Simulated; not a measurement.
System: Ga₂O₃, space group R-3c (No. 167).

The given structure:
```
CELL_PARAMETERS angstrom
2.52872 1.45996 4.54104
-2.52872 1.45996 4.54104
0.00000 -2.91992 4.54104
ATOMIC_POSITIONS crystal
Ga 0.35587 0.35587 0.35587
Ga 0.14413 0.14413 0.14413
Ga 0.64413 0.64413 0.64413
Ga 0.85587 0.85587 0.85587
O 0.55317 0.94683 0.25000
O 0.25000 0.55317 0.94683
O 0.94683 0.25000 0.55317
O 0.44683 0.05317 0.75000
O 0.75000 0.44683 0.05317
O 0.05317 0.75000 0.44683
```

Displacement pattern for amplitude 1 (x, y, z for each atom, in the order of the cell):
```csv
atom,x,y,z
Ga1,0.00,0.00,1.00
Ga2,0.00,0.00,1.00
Ga3,0.00,0.00,-1.00
Ga4,0.00,0.00,-1.00
O5,0.00,0.17,-0.01
O6,-0.15,-0.09,-0.01
O7,0.15,-0.09,-0.01
O8,0.00,-0.17,0.01
O9,0.15,0.09,0.01
O10,-0.15,0.09,0.01
```

How it was computed, with an electronic-structure code: a normal mode of the cell frozen into a crystal at growing amplitude, by plane-wave density functional theory with PAW datasets, free energies less that of the undisturbed cell; scalar-relativistic. Level: PBE, no spin polarisation.

wave cutoff 420 eV; k mesh 6×6×6; occupations Gaussian; smearing width 0.05 eV; k shift (0, 0, 0) (mesh steps); start relaxed.

The points at mode amplitude −0.15, −0.05, 0.1 and 0.2 follow from computed ones by symmetry.

Predict the energy change and force along the mode against mode amplitude. The mode amplitude takes the values −0.200, −0.150, −0.100, −0.050, 0.000, 0.025, 0.050, 0.075, 0.100, 0.125, 0.150, 0.175, 0.200 Å.

The energy rises on both sides of the starting structure, which is therefore the lowest of these points. The energy change is 428.5 meV/cell at mode amplitude −0.200 Å and 428.5 meV/cell at 0.200 Å; the lowest computed point is at mode amplitude 0.000 Å (0.0 meV/cell), in a single well. The force along the mode falls from 4.36 eV/Å at mode amplitude −0.200 Å to −4.36 eV/Å at 0.200 Å, and changes sign near 0.000 Å. The harmonic force constant k (E = k x²/2 near the start) is 21.1 eV/Å².

| mode amplitude, largest move (Å) | energy change (meV/cell) | force along the mode (eV/Å) |
| --- | --- | --- |
| −0.200 | 428.5 | 4.36 |
| −0.150 | 239.2 | 3.22 |
| −0.100 | 105.7 | 2.12 |
| −0.050 | 26.3 | 1.06 |
| 0.000 | 0.0 | 0.00 |
| 0.025 | 6.6 | −0.53 |
| 0.050 | 26.3 | −1.06 |
| 0.075 | 59.4 | −1.59 |
| 0.100 | 105.7 | −2.12 |
| 0.125 | 165.6 | −2.67 |
| 0.150 | 239.2 | −3.22 |
| 0.175 | 326.8 | −3.78 |
| 0.200 | 428.5 | −4.36 |

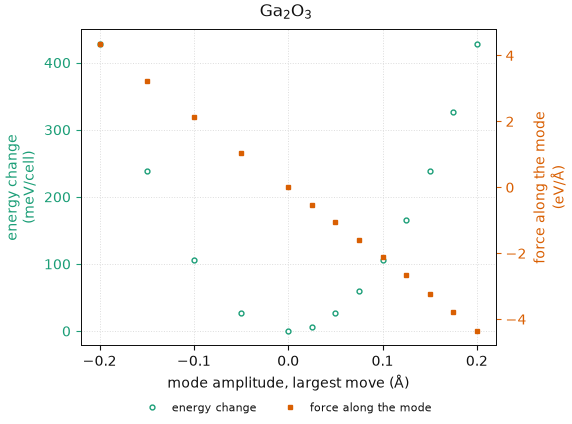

Timing: 9 of the runs behind this (PBE single point; inputs of 10 atoms) took 6.6 to 9.1 s of wall time each (median 7.1 s), on 2 threads of Arm Neoverse V2 or Intel Xeon Platinum 8259CL (Skylake/Cascade Lake). Launch command: `dft run input.yaml --threads 2 --pin off --max-ram 5120MiB --backend cpu --events-out ev --progress --plain --runs-dir out`. The hosts were shared with other jobs. The program was a development build.
